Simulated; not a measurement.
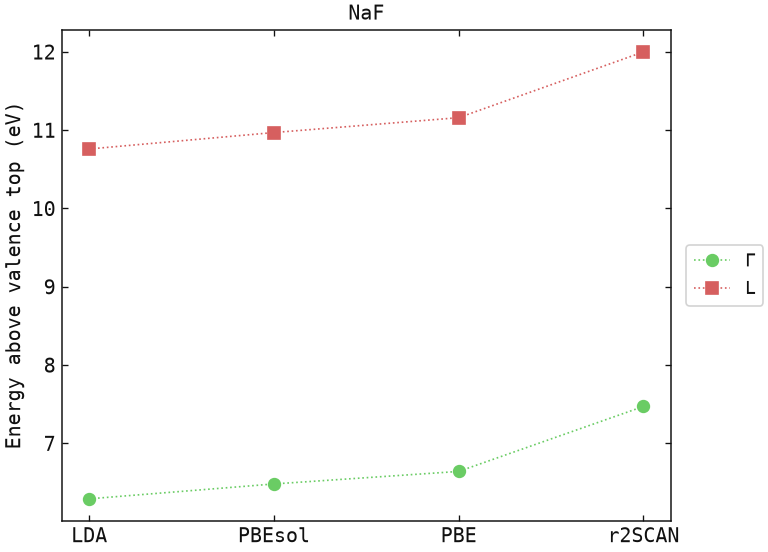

Lowest conduction level at each named k point, counted from the valence-band top at Γ, by several methods on one cell of rocksalt NaF, space group Fm-3m, 2 atoms in the primitive cell, volume scaled by a factor 0.94; cubic a = 4.545 Å. All runs are without spin-orbit coupling and carry no moments. The cell is at 6 GPa in PBE.

> Does r2SCAN shift these levels rigidly from PBE?

The shifts are +0.83 eV at Γ and +0.84 eV at L, and at points that aren't plotted +0.79 eV (X): over the named points that both runs hold, a spread of 0.05 eV on a mean of 0.82 eV, so one shift describes them well.

> How do the methods rank at Γ?

From low to high: LDA 6.29, PBEsol 6.48, PBE 6.64, r2SCAN 7.47 eV.

> Do the methods agree on which of these conduction levels is lowest?

Yes: all put it at Γ.

| method | program | Γ (eV) | L (eV) |
| --- | --- | --- | --- |
| LDA | unnamed code | 6.29 | 10.76 |
| PBEsol | LAPW | 6.48 | 10.97 |
| PBE | unnamed code | 6.64 | 11.16 |
| r2SCAN | unnamed code | 7.47 | 12.00 |

Settings. LDA: built-in PAW, 10×10×10 k mesh, 420 eV cutoff, Fermi-Dirac smearing of 0.05 eV. PBEsol: all-electron LAPW, 10×10×10 k mesh, Fermi-Dirac smearing of 0.05 eV. PBE: built-in PAW, 10×10×10 k mesh, 420 eV cutoff, Fermi-Dirac smearing of 0.05 eV. r2SCAN: built-in PAW, 10×10×10 k mesh, 500 eV cutoff, Fermi-Dirac smearing of 0.05 eV.

These are four of the 7 methods that were run on this cell. The runs come from different bases, which adds differences of its own. LDA, GGA and most meta-GGA functionals understate gaps. LDA and r2SCAN: the PAW data sets were made with another functional.

Wall time of the runs with 2 atoms in the input: LDA single point, 0.64 s; PBE single point, 1.1 s; r2SCAN single point, 1.4 s; PBEsol single point, 4.4 s. They ran on one thread of Intel Xeon Platinum 8259CL (Skylake/Cascade Lake) or Intel Xeon at 2.3 GHz. Launch command of the longest: `dft run input.yaml --threads 1 --pin off --max-ram 3072MiB --backend cpu --events-out ev --progress --plain --runs-dir out`. Each time covers all that its run computed. The hosts were shared with other jobs. The program was a development build.
